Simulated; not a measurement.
System BN (space group P-6m2, No. 187); source of the atomic positions: the end point of a relaxation at fixed volume with DFT PBE+D3(BJ), scalar-relativistic, plane waves, PAW.

```xyz
4
Lattice="2.4919 0.0000 0.0000 -1.2459 2.1580 0.0000 0.0000 0.0000 5.8723" Properties=species:S:1:pos:R:3 pbc="T T T"
B     0.0000    0.0000    2.9361
B     0.0000    1.4387    0.0000
N     0.0000    0.0000    0.0000
N     1.2459    0.7193    2.9361
```

Describe how the polyhedra about B are linked (bonds: B–N below 1.6 Å).

B(1b): BN3 triangle, sharing corners with six neighbours; B(1c): BN3 triangle, sharing corners with six neighbours.

They form layers of corner-sharing triangles parallel to (001).

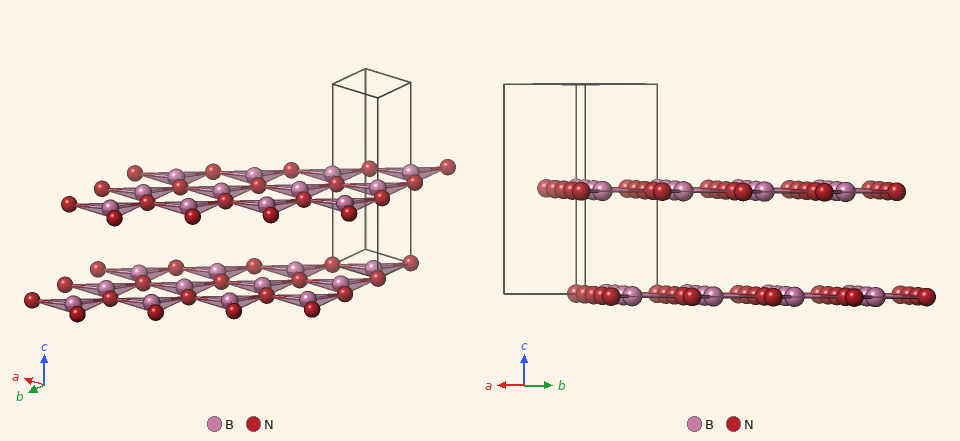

Polyhedra are drawn about B (bonds: B–N below 1.6 Å); other atoms are plain spheres. Two views of the same piece.

The PBE+D3(BJ) fixed-volume relaxation behind this (4 atoms in its input) needed 16 s of wall time on one thread of Arm Neoverse V1. The host was shared with other jobs. The program was a development build.
